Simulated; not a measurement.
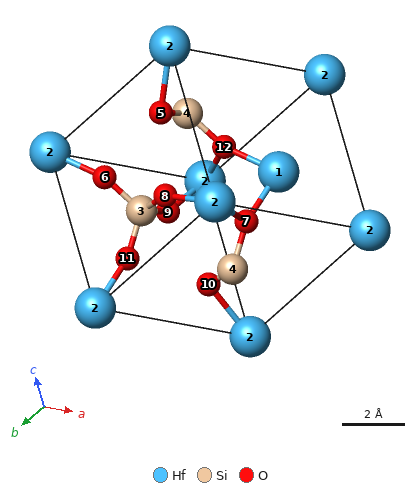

**Figure 1.** The structure (ball-and-stick view of the cell of the calculation, seen at an oblique angle; atoms are numbered from 1 in the order of the input).

## Single-point calculation of HfSiO4

- system: HfSiO4 (I4₁/amd, 12 atoms in the cell)
- method: DFT PBE, scalar-relativistic, plane waves, PAW, no spin polarisation

The structure derives from an entry of the Crystallography Open Database. Figures and captions count atoms from 1; the log counts them from 0 in places.

Log
```
Engine: dft, aarch64-unknown-linux-gnu
Pseudopotentials: kind: paw
Pseudopotential: Hf, paw, valence charge 26, recommended cutoff 420 eV (normal), Hf.paw
Pseudopotential: Si, paw, valence charge 4, recommended cutoff 420 eV (normal), Si.paw
Pseudopotential: O, paw, valence charge 6, recommended cutoff 420 eV (normal), O.paw
Functional definition: PBE
  parameter kappa = 0.804
  parameter beta = 0.06672455060314922
  exchange = pbe_x(kappa = kappa, mu = beta*pi^2/3)
  correlation = pbe_c(beta = beta)
Crystal: 12 atoms, lattice volume = 128.798 Å³
Basis set: ecut = 420 eV, 2513 PW (Γ), exchange–correlation on 80×80×80 points (8 copies of the dense FFT grid, shifted against one another)
Bands: 66, of which v1, the nominal top of the filled ones, is band 54 counted from 1 (53 counted from 0)
Symmetry: 16 space group operations
Space group: I41/amd (ITA 141), of the structure as read, at distance tolerance 5.1e-5 Å
k-points: 13 of 64
Non-local potential: Hf, projectors of the file, l = 0: 3, l = 1: 2, l = 2: 2, l = 3: 3
Non-local potential: Si, projectors of the file, l = 0: 2, l = 1: 2, l = 2: 2
Non-local potential: O, projectors of the file, l = 0: 2, l = 1: 2, l = 2: 1
PAW form: soft (Blöchl's): semilocal exchange-correlation on the pseudo side does not see the compensation charge
PAW one-centre angular grid: Hf, 590 points (default); XC on 64 Gauss nodes
PAW one-centre angular grid: Si, 110 points (default); XC on 64 Gauss nodes
PAW one-centre angular grid: O, 110 points (default); XC on 64 Gauss nodes
Initial density: superposition of atomic densities (neutral atoms: chi_scale 0, normalization atom), corrected by the library's trained network
Initial wavefunctions: pseudopotential atomic-orbital guess
Functional: x = pbe(κ = 0.804, μ = 0.2195149727645171), c = pbe(β = 0.06672455060314922)
SCF iter   1: F=—  HF=-37271.652885 eV  |F-HF|=—  |Δ(HF+E_count)|=         —  Δρ=1.99e-3  dr2=3.66e-3  ethr=1.77e-3  ⟨swp⟩=6.2  Hψ=3449  notcnv=0
preconditioner: auto → Resta (q_TF=auto, 2.649 Å⁻¹)  ε∞=4.6  [insulator: Δε(μ)=5.445 eV  Ē_g=17.687 eV  σ=0.100 eV  W_gap=1.00  n_scr=42 (ndim 8)  ℏωp=33.4 eV  f_vac=0.044  D(μ)=0.00/eV (n_scr^D=0)  ε∞_Penn≈4.6]
SCF iter   2: F=—  HF=-37271.654418 eV  |F-HF|=—  |Δ(HF+E_count)|=   1.53e-3  Δρ=1.13e-3  dr2=8.48e-4  ethr=3.39e-6  ⟨swp⟩=2.0  Hψ=1651  notcnv=0
SCF iter   3: F=—  HF=-37271.655152 eV  |F-HF|=—  |Δ(HF+E_count)|=   7.34e-4  Δρ=3.20e-4  dr2=1.47e-4  ethr=7.85e-7  ⟨swp⟩=2.0  Hψ=1406  notcnv=0
automatic band count: iteration 3 solves 63 bands in place of 66: the levels show a gap, and the empty bands left out lie too high to hold charge; the band table lists the bands solved (type scf.n_extra_bands for more)
SCF iter   4: F=—  HF=-37271.655175 eV  |F-HF|=—  |Δ(HF+E_count)|=   2.29e-5  Δρ=1.27e-4  dr2=2.63e-5  ethr=1.36e-7  ⟨swp⟩=2.0  Hψ=1497  notcnv=0
SCF iter   5: F=—  HF=-37271.655188 eV  |F-HF|=—  |Δ(HF+E_count)|=   1.30e-5  Δρ=6.09e-5  dr2=7.47e-6  ethr=2.44e-8  ⟨swp⟩=2.6  Hψ=1636  notcnv=0
SCF iter   6: F=—  HF=-37271.655188 eV  |F-HF|=—  |Δ(HF+E_count)|=   3.35e-7  Δρ=3.42e-5  dr2=1.33e-6  ethr=6.92e-9  ⟨swp⟩=2.0  Hψ=1494  notcnv=0
SCF iter   7: F=—  HF=-37271.655188 eV  |F-HF|=—  |Δ(HF+E_count)|=   1.69e-7  Δρ=1.22e-5  dr2=1.51e-7  ethr=1.23e-9  ⟨swp⟩=2.0  Hψ=1393  notcnv=0
SCF iter   8: F=-37271.655188 eV  HF=-37271.655188 eV  |F-HF|=3.06e-9  |Δ(HF+E_count)|=   4.48e-8  Δρ=1.78e-6  dr2=3.86e-9  ethr=9.26e-11  ⟨swp⟩=6.7  Hψ=3091  notcnv=0
SCF 1 converged in 8 iterations: F = -37271.655188 eV  dr2 = 3.86e-9
  greatest PAW one-centre occupation: 0.999 electrons in one spin orbital (limit 2), on the Hf atom at site 1 (counted from 0), in its partial waves of l = 0
SCF converged after 8 iterations
Free energy (F): -37271.655188 eV
Harris-Foulkes:  -37271.655188 eV  (|F-HF|=3.06e-9)
Internal energy: -37271.655188 eV  (E = F + TS)
E sigma→0 (E₀):  -37271.655188 eV
Fermi energy:    12.815807 eV
--- Per-component energies (eV) ---
  E_band       = -205.021194
  E_kinetic    = 2351.630026
  E_local      = -15936.179903  (includes V_loc(G=0)·N_el)
  E_nonlocal   = -2052.159502
  E_hartree    = 7130.605121
  E_xc         = -1305.816997
  E_vxc        = -1386.179498  (∫ρ·V_xc dr)
  E_paw        = -16148.342315  (= ΣΔE_a)
  E_vpaw       = 2556.641595  (= ΣTr[D̂ρ^β])
  E_aug_tail   = 0.020032  (compensation charges beyond the density's cutoff)
  E_ewald      = -11311.411650
  E_smearing   = -0.000000  (= −TS)
  E_closure    = -0.000000  (closes the sum)
  Σ components = -37271.655188   (vs F -37271.655188, Δ=0.00e0)
--- Forces (eV/Å), atoms counted from 1 ---
  atom   1  Hf     0.00000000     0.00000000     0.00000000
  atom   2  Hf    -0.00000000     0.00000000    -0.00000000
  atom   3  Si    -0.00000000    -0.00000000    -0.00000000
  atom   4  Si     0.00000000    -0.00000000     0.00000000
  atom   5  O     -0.00000000    -0.27304502    -0.19505511
  atom   6  O      0.27304502    -0.00000000    -0.19505511
  atom   7  O     -0.00000000     0.27304502    -0.19505511
  atom   8  O     -0.27304502     0.00000000    -0.19505511
  atom   9  O      0.00000000     0.27304502     0.19505511
  atom  10  O      0.27304502    -0.00000000     0.19505511
  atom  11  O      0.00000000    -0.27304502     0.19505511
  atom  12  O     -0.27304502    -0.00000000     0.19505511
  max |Σ_I F_I| component: 1.65e-16 eV/Å
--- Stress (GPa, compression-positive) ---
        7.232170       0.000000       0.000000
        0.000000       7.232170      -0.000000
        0.000000      -0.000000       8.024551
  P = ⅓ Tr σ = 7.4963 GPa (74.963 kbar)
--- Band table (eV; the first three rows and the last of 13) ---
  k-point 0: bands = ["-50.2564", "-50.2477", "-19.0875", "-19.0875", "-19.0080", "-18.9952", "-18.9041", "-18.9041", "-9.1238", "-8.0842", "-7.2581", "-7.1390", "-6.6724", "-6.6724", "-6.6036", "-6.6036", "-0.1461", "-0.1420", "-0.1368", "-0.1368", "-0.1222", "-0.1222", "-0.1175", "-0.1159", "-0.1157", "-0.1148", "-0.1061", "-0.1061", "-0.1046", "-0.1046", "2.3930", "4.0098", "4.2807", "4.7505", "4.7505", "5.5378", "5.7748", "5.9791", "6.8028", "6.9902", "6.9902", "7.1748", "7.6385", "7.6385", "8.5089", "8.5089", "9.2777", "9.2777", "9.2946", "9.4012", "9.5203", "9.5203", "9.5375", "10.0833", "15.9281", "16.1983", "16.3382", "16.3813", "16.3813", "17.2513", "17.4534", "17.4946", "17.4946"]
  k-point 1: bands = ["-50.2551", "-50.2489", "-19.0954", "-19.0627", "-19.0297", "-18.9713", "-18.9332", "-18.8983", "-8.9100", "-8.1291", "-7.1723", "-7.0898", "-6.7892", "-6.7886", "-6.7453", "-6.6937", "-0.1492", "-0.1448", "-0.1387", "-0.1319", "-0.1315", "-0.1267", "-0.1246", "-0.1191", "-0.1186", "-0.1169", "-0.1163", "-0.1050", "-0.1019", "-0.0999", "2.8940", "4.3771", "4.6548", "4.6600", "4.8036", "5.9394", "6.0319", "6.1159", "6.2391", "6.3411", "7.1306", "7.2720", "7.4352", "7.6660", "8.3750", "8.6803", "8.8333", "9.0373", "9.0782", "9.2350", "9.2492", "9.3748", "9.5215", "9.8409", "15.7368", "15.7905", "16.2995", "16.3673", "17.1735", "17.2069", "17.2604", "17.7982", "17.9091"]
  k-point 2: bands = ["-50.2520", "-50.2520", "-19.0783", "-19.0783", "-19.0000", "-19.0000", "-18.9190", "-18.9190", "-8.4321", "-8.4321", "-7.0123", "-7.0123", "-6.9407", "-6.9407", "-6.8522", "-6.8522", "-0.1481", "-0.1481", "-0.1447", "-0.1447", "-0.1319", "-0.1319", "-0.1264", "-0.1264", "-0.1173", "-0.1173", "-0.1080", "-0.1080", "-0.1007", "-0.1007", "3.9776", "3.9776", "5.2015", "5.2015", "5.2270", "5.2270", "5.6492", "5.6492", "6.6845", "6.6845", "7.1354", "7.1354", "7.5489", "7.5489", "8.0436", "8.0436", "8.7411", "8.7411", "9.1120", "9.1120", "9.1737", "9.1737", "9.4981", "9.4981", "15.5521", "15.5521", "16.6668", "16.6668", "16.6823", "16.6823", "18.0557", "18.0557", "19.1791"]
  k-point 12: bands = ["-50.2520", "-50.2520", "-19.1015", "-19.1015", "-19.0029", "-19.0029", "-18.8921", "-18.8921", "-8.5465", "-8.5465", "-7.2966", "-7.2966", "-6.7167", "-6.7167", "-6.5752", "-6.5752", "-0.1415", "-0.1415", "-0.1394", "-0.1394", "-0.1260", "-0.1260", "-0.1248", "-0.1248", "-0.1168", "-0.1168", "-0.1128", "-0.1128", "-0.0978", "-0.0978", "3.1828", "3.1828", "4.8655", "4.8655", "5.2827", "5.2827", "6.3749", "6.3749", "7.0520", "7.0520", "7.0972", "7.0972", "8.1344", "8.1344", "8.2834", "8.2834", "8.6111", "8.6111", "8.7299", "8.7299", "8.9999", "8.9999", "9.2218", "9.2218", "16.3890", "16.3890", "16.7753", "16.7753", "16.9060", "16.9060", "17.5279", "17.5279", "18.5046"]
```

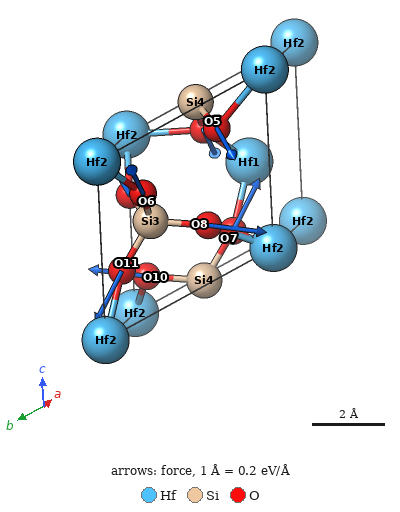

**Figure 2.** Forces on the atoms as blue arrows (ball-and-stick view of the cell of the calculation, seen at an oblique angle; atoms are numbered from 1 in the order of the input). The largest act on all 8 O atoms (0.34 eV/Å). The geometry is not a stationary point of this energy.

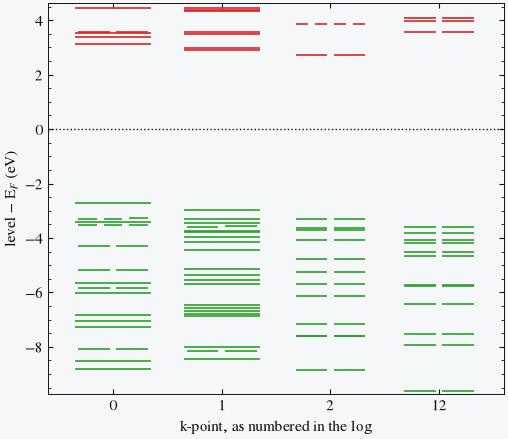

**Figure 3.** Kohn–Sham levels near the Fermi level (dotted) at the few k-points that the log prints; levels within 0.02 eV of each other stand side by side. Among these points the highest filled and lowest empty levels are 5.47 eV apart, which is the gap on the mesh.

The run was set up as follows.

The input
```yaml
crystal:
  lattice:
    - [-3.28625, 3.28625, 2.9816]
    - [3.28625, -3.28625, 2.9816]
    - [3.28625, 3.28625, -2.9816]
  atoms:
    - { symbol: Hf, position: [0.75, 0.25, 0.5] }
    - { symbol: Hf, position: [0.0, 0.0, 0.0] }
    - { symbol: Si, position: [0.25, 0.75, 0.5] }
    - { symbol: Si, position: [0.5, 0.5, 0.0] }
    - { symbol: O, position: [0.1353, 0.3198, 0.8155] }
    - { symbol: O, position: [0.0698, 0.7543, 0.6845] }
    - { symbol: O, position: [0.5043, 0.3198, 0.1845] }
    - { symbol: O, position: [0.0698, 0.3853, 0.3155] }
    - { symbol: O, position: [0.6147, 0.9302, 0.6845] }
    - { symbol: O, position: [0.6802, 0.8647, 0.1845] }
    - { symbol: O, position: [0.2457, 0.9302, 0.3155] }
    - { symbol: O, position: [0.6802, 0.4957, 0.8155] }
basis:
  ecutwfc: 420
kpoints:
  mp_grid: { grid: [4, 4, 4] }
hamiltonian:
  xc: pbe
scf:
  occupations: { method: gaussian, width: 0.1 }
output:
  forces: true
  stress: true
  eigenvalues: true
```

Run as:
```bash
dft run input.yaml --threads 4 --pin off --max-ram 10240MiB --backend cpu --events-out ev --progress --plain --runs-dir out
```

Key numbers

| quantity | value |
| --- | --- |
| outcome | converged |
| space group (tolerance 0.01 Å) | I4₁/amd (141) |
| electrons treated | 108 |
| free energy | −37271.6552 eV |
| Fermi energy | 12.816 eV |
| gap on the k-point mesh | 5.47 eV |
| pressure | 7.50 GPa |
| largest force (length of the vector) | 0.336 eV/Å |
| hardware | 4 threads of Arm Neoverse N1, 98 GiB of memory available, shared host |
| wall time | 4.5 s (CPU time 16 s) |
| peak memory | 0.55 GiB |

Notes

Spin–orbit coupling is left out, which matters for Hf. The cell is under a pressure of 7.5 GPa at this level, so it is not at its volume of zero pressure.
